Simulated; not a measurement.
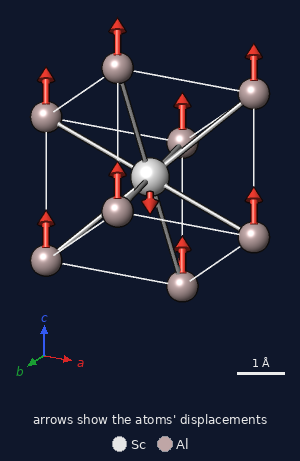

The lowest optical mode of solid ScAl, space group Pm-3m (No. 221), at the zone centre. The red arrows give the relative displacements of the atoms. A ball-and-stick model of the cell of the calculation, seen from a free direction.

Level of theory: DFT LDA, scalar-relativistic, plane waves, PAW.

Input file:
```yaml
crystal:
  lattice:
    - [3.31037855, 0.0, 0.0]
    - [0.0, 3.31037855, 0.0]
    - [0.0, 0.0, 3.31037855]
  atoms:
    - { symbol: Sc, position: [0.5, 0.5, 0.5] }
    - { symbol: Al, position: [0.0, 0.0, 0.0] }
basis:
  ecutwfc: 420
kpoints:
  mp_grid: { grid: [12, 12, 12] }
hamiltonian:
  xc: lda
scf:
  occupations: { method: fermi_dirac, width: 0.15 }
output:
  eigenvalues: true
phonons:
  method: dfpt
  eigenvectors: true
```

Launched with:
```bash
dft run input.yaml --threads 1 --pin off --max-ram 3072MiB --backend cpu --events-out ev --progress --plain --runs-dir out
```

The frequencies depend somewhat on the k-mesh and the smearing.

Is this crystal at a minimum with respect to the drawn distortion?

Yes: this softest mode has a real frequency, and so have all others here. That speaks for this wave vector alone: the rest of the zone isn't judged here. This is the T₁u mode (triply degenerate; one member of the set is drawn) at 36.6 meV, the only optical level, infrared-active by symmetry. The Al sublattice moves against the Sc sublattice, along c; the kinetic energy is shared as Al 62 %, Sc 38 %. In this calculation the crystal has no gap, so free carriers would screen its infrared response.

A run of the LDA phonon calculation behind this took 16 s (wall time) on one thread of Intel Xeon at 2.7 GHz, with a peak memory of 0.58 GiB. The host was shared with other jobs. The program was a development build.
